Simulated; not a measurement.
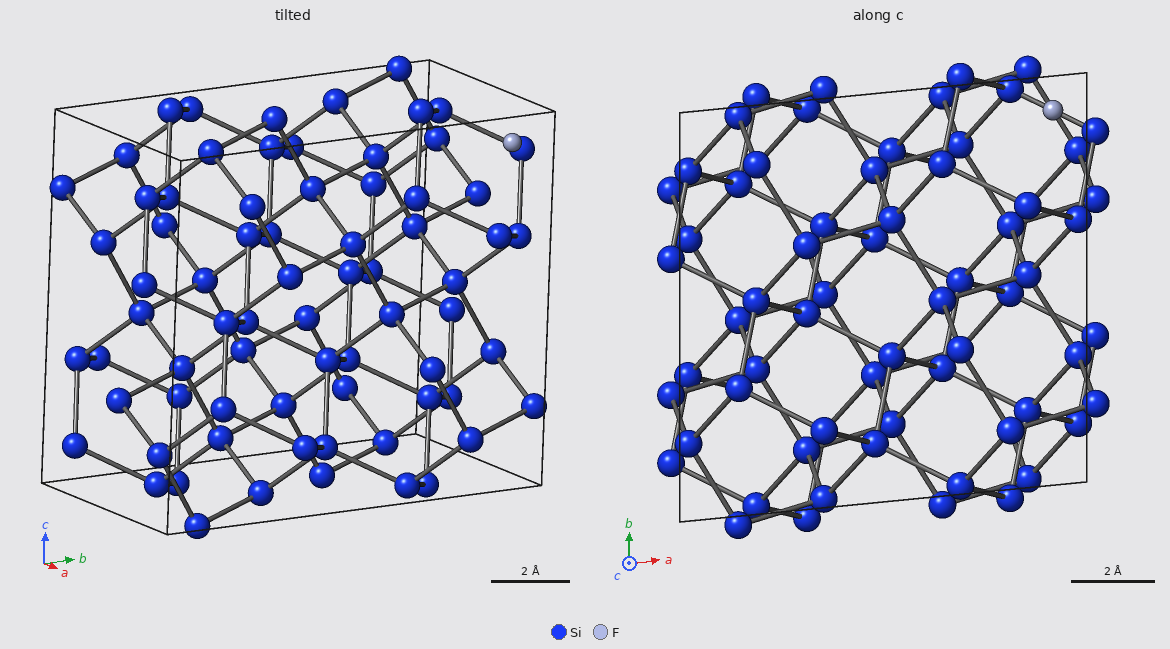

A ball-and-stick rendering, viewed slightly off an axis and along the c axis. The frame is the simulation cell; atoms at its boundary are shown with their periodic copies.

- The structure is one of Si$_{48}$F.
- The atoms follow space group R32 (No. 155); the Bravais lattice is rhombohedral (trigonal R).
- The cell holds 49 atoms (48 Si, 1 F), Z = 1.
- The neighbours of Si are four Si in a tetrahedral arrangement at about 2.4 Å.
- The bonds build a three-dimensional framework; F atoms stand without bonds in the drawing.

The initial geometry was a structure listed in the Materials Project, repeated into a supercell with a point defect put in. The atoms were relaxed in a fixed cell with DFT PBE, scalar-relativistic, plane waves, PAW.

A run of the PBE relaxation behind this (49 atoms in its input) took 2.5 min on 4 threads of Arm Neoverse N1, with a peak memory of 3 GiB. The host was shared with other jobs. The program was a development build.
